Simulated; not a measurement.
**K$_{2}$NaCrF$_{6}$: band-structure calculation (part 2 of 2)**

Continued. System: K$_{2}$NaCrF$_{6}$ (Fm-3m, 10 atoms in the cell). Method: DFT with PBE, PAW plane waves, spin-polarised; cutoff 420 eV, 5×5×5 k-mesh, Fermi–Dirac smearing, collinear spins. The structure derives from an entry of the Crystallography Open Database.

Geometry of the input (Å; fractional positions):
```
0.0000  4.1264  4.1264
4.1264  0.0000  4.1264
4.1264  4.1264  0.0000
Cr 0.0000  0.0000  0.0000
F  0.7707  0.2293  0.2293
F  0.2293  0.7707  0.2293
F  0.2293  0.7707  0.7707
F  0.7707  0.2293  0.7707
F  0.2293  0.2293  0.7707
F  0.7707  0.7707  0.2293
K  0.2500  0.2500  0.2500
K  0.7500  0.7500  0.7500
Na 0.5000  0.5000  0.5000
```

### Output, continued
```
  k-point 0 ↑: bands = ["-67.1893", "-44.6606", "-38.5663", "-38.5663", "-38.5663", "-23.6853", "-23.6506", "-17.9048", "-17.5382", "-17.5382", "-17.5382", "-17.4058", "-17.4058", "-16.4259", "-16.4259", "-16.4259", "-7.2871", "-7.2871", "-7.2871", "-7.1553", "-7.1553", "-7.1553", "-0.9847", "-0.1823", "-0.1823", "-0.0434", "-0.0434", "-0.0434", "0.2236", "0.2236", "0.2236", "1.5261", "1.5261", "1.5261", "1.7783", "1.7783", "1.7783", "2.1220", "2.1220", "2.1220", "5.3980", "5.3980", "5.3980", "8.4477", "8.4477", "9.4539", "12.2075", "12.2075", "12.7318", "12.7318", "12.7318", "14.4449", "14.4449"]
  k-point 1 ↑: bands = ["-67.1893", "-44.6606", "-38.5663", "-38.5663", "-38.5663", "-23.6811", "-23.6531", "-17.9250", "-17.5584", "-17.5584", "-17.5100", "-17.3835", "-17.3835", "-16.4465", "-16.4292", "-16.4292", "-7.2664", "-7.2664", "-7.2436", "-7.1594", "-7.1594", "-7.1396", "-0.8690", "-0.2367", "-0.2367", "-0.0800", "-0.0073", "-0.0073", "0.1398", "0.3271", "0.3271", "1.4331", "1.4331", "1.5431", "1.5647", "1.7458", "1.7458", "2.0455", "2.0455", "2.0794", "5.4122", "5.4266", "5.4266", "8.4189", "8.4189", "9.9060", "12.4465", "12.4465", "12.7287", "12.9989", "12.9989", "14.4215", "14.4382"]
  k-point 2 ↑: bands = ["-67.1893", "-44.6606", "-38.5663", "-38.5663", "-38.5663", "-23.6710", "-23.6603", "-17.9539", "-17.5831", "-17.5831", "-17.4666", "-17.3554", "-17.3554", "-16.4813", "-16.4344", "-16.4344", "-7.2204", "-7.2204", "-7.1785", "-7.1785", "-7.1624", "-7.1236", "-0.6519", "-0.2988", "-0.2988", "-0.0974", "-0.0096", "0.0681", "0.0681", "0.4715", "0.4715", "1.1215", "1.2664", "1.2664", "1.6459", "1.7073", "1.7073", "1.9089", "1.9089", "1.9911", "5.4310", "5.4689", "5.4689", "8.3766", "8.3766", "11.0063", "12.1897", "13.0338", "13.0338", "13.4633", "13.4633", "14.2455", "14.2455"]
  k-point 9 ↓: bands = ["-64.2125", "-44.6617", "-35.6724", "-35.6724", "-35.6724", "-23.6670", "-23.6614", "-17.8531", "-17.5324", "-17.4992", "-17.4676", "-17.4057", "-17.3135", "-16.4485", "-16.4229", "-16.4171", "-7.2106", "-7.1934", "-7.1873", "-7.1549", "-7.1205", "-7.1165", "-0.4585", "-0.3193", "-0.0373", "0.1311", "0.3125", "0.3932", "0.4405", "0.5113", "0.5538", "1.2851", "1.3657", "1.3844", "1.5438", "1.5561", "1.6251", "1.8095", "1.9504", "2.0687", "8.5358", "8.5695", "8.6093", "9.4947", "9.7512", "11.8786", "12.7744", "12.9006", "13.1888", "13.3190", "13.7220", "14.0784", "14.4324"]
--- Löwdin populations: 10 sites ---
  site symbol       q [e]    m [muB]
     0     Cr     12.5297     2.7074
     1      F      7.6064     0.0314
     2      F      7.6064     0.0314
     3      F      7.6064     0.0314
     4      F      7.6064     0.0314
     5      F      7.6064     0.0314
     6      F      7.6064     0.0314
     7      K      8.1575     0.0125
     8      K      8.1575     0.0125
     9     Na      8.2050    -0.0002
  spilling = 0.003756 (of n_electrons = 83.000000)
--- Bader charges: 10 sites ---
  site symbol  charge [e]  shift [e]    m [muB]
     0     Cr      1.9270     0.0033     2.7366
     1      F     -0.7665     0.0004     0.0434
     2      F     -0.7665     0.0004     0.0434
     3      F     -0.7665     0.0004     0.0434
     4      F     -0.7665     0.0004     0.0434
     5      F     -0.7665     0.0004     0.0434
     6      F     -0.7665     0.0004     0.0434
     7      K      0.8899     0.0000     0.0020
     8      K      0.8899     0.0000     0.0020
     9     Na      0.8924     0.0006    -0.0010
  estimated error of the sums over rays = 1.6e-4 e
```

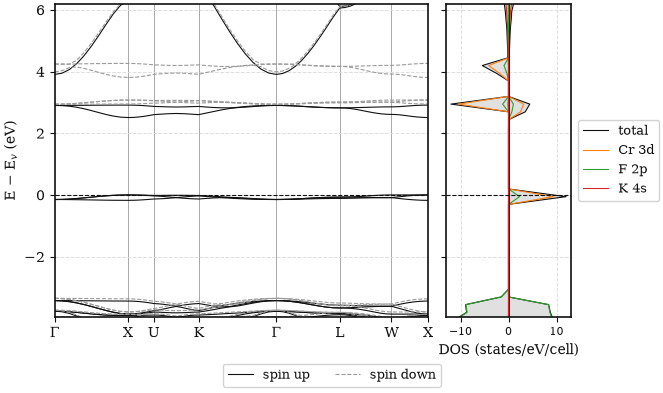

*Band structure along Γ–X–U–K–Γ–L–W–X and density of states (projected on Löwdin-orthogonalised atomic shells), with energies from the valence-band top.*

There is a gap of 2.51 eV on this path, direct, at X.

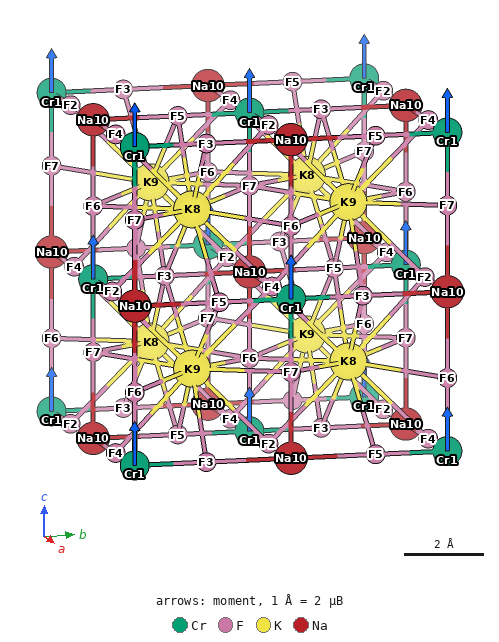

*Magnetic moments of the sites as blue arrows (ball-and-stick view of the cell 4 times as large as that of the calculation, set on its symmetry axes, seen slightly off an axis; atoms are numbered from 1 in the order of the input); small moments hardly show. The run is collinear, so the axis drawn is arbitrary.*

Site moments: Cr1 (2.32 μB). They are counted near the atoms and needn't add up to the moment of the cell.

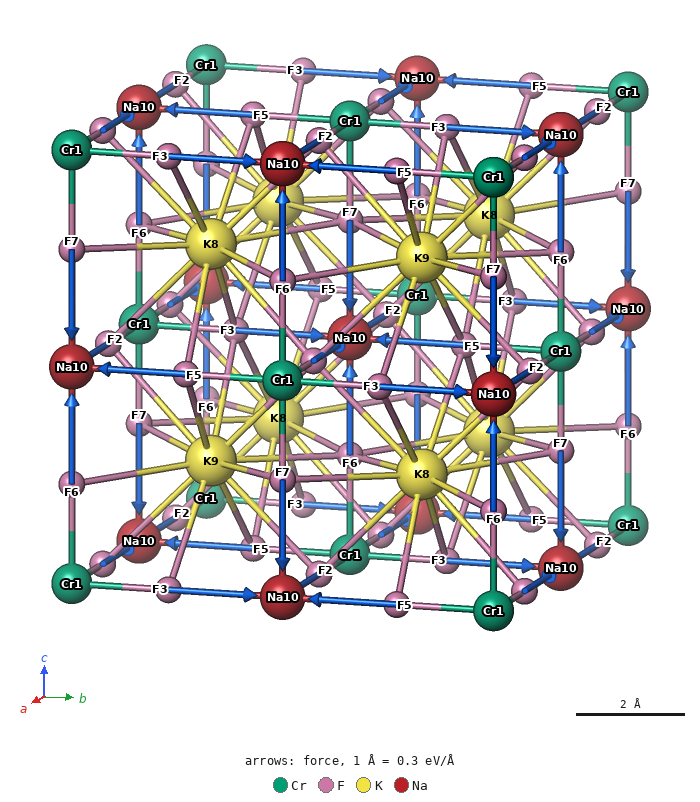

*Forces on the atoms as blue arrows (ball-and-stick view of the cell 4 times as large as that of the calculation, set on its symmetry axes, seen slightly off an axis; atoms are numbered from 1 in the order of the input).*

The largest act on all 6 F atoms (0.53 eV/Å). The geometry is not a stationary point of this energy.

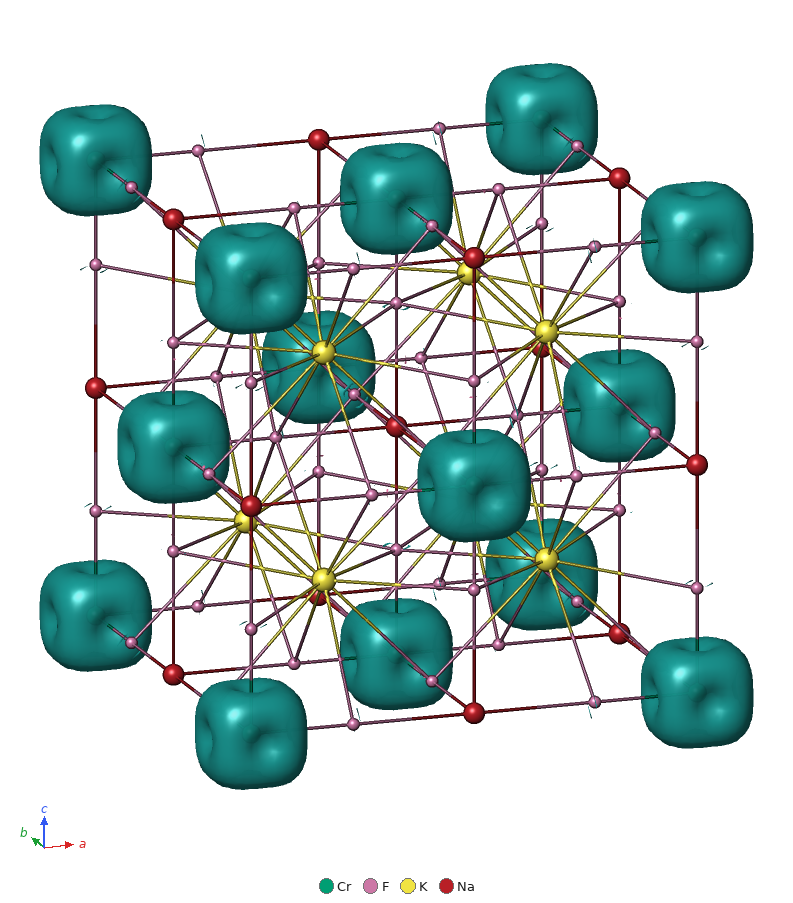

*Isosurfaces of the spin density (up minus down) at +0.1 (teal) and −0.1 e/Å³ (pink), seen slightly off an axis. Sticks mark near contacts. The outline is the cell set on symmetry axes.*

The cell of the calculation (10 atoms) carries 3.0 μB net. The fields are those of the smooth PAW valence density.

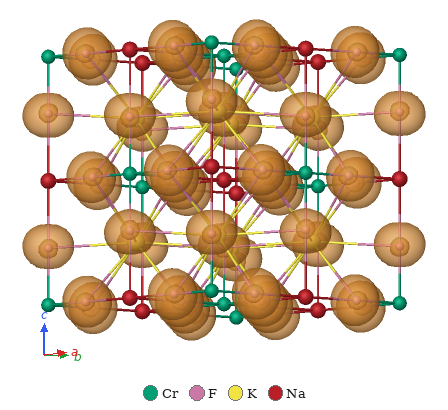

*Isosurface of the ELF at 0.7 (orange), seen at an oblique angle. Core shells and regions of very low density are left out. Sticks mark near contacts. The outline is the cell set on symmetry axes.*

Along the contacts the grid gives the following. Cr–F (1.89 Å): the ELF is about 0.15 at the midpoint. Na–F (2.23 Å): the ELF is about 0.05 at the midpoint, as expected for ionic bonding with no shared pair.

Run time: the run behind this (10 atoms in its input) took 41 s on 2 threads of Arm Neoverse V2, with a peak memory of 0.75 GiB. The command was `dft run input.yaml --threads 2 --pin off --max-ram 5120MiB --backend cpu --events-out ev --progress --plain --runs-dir out`. The host was shared with other jobs. The program was a development build.
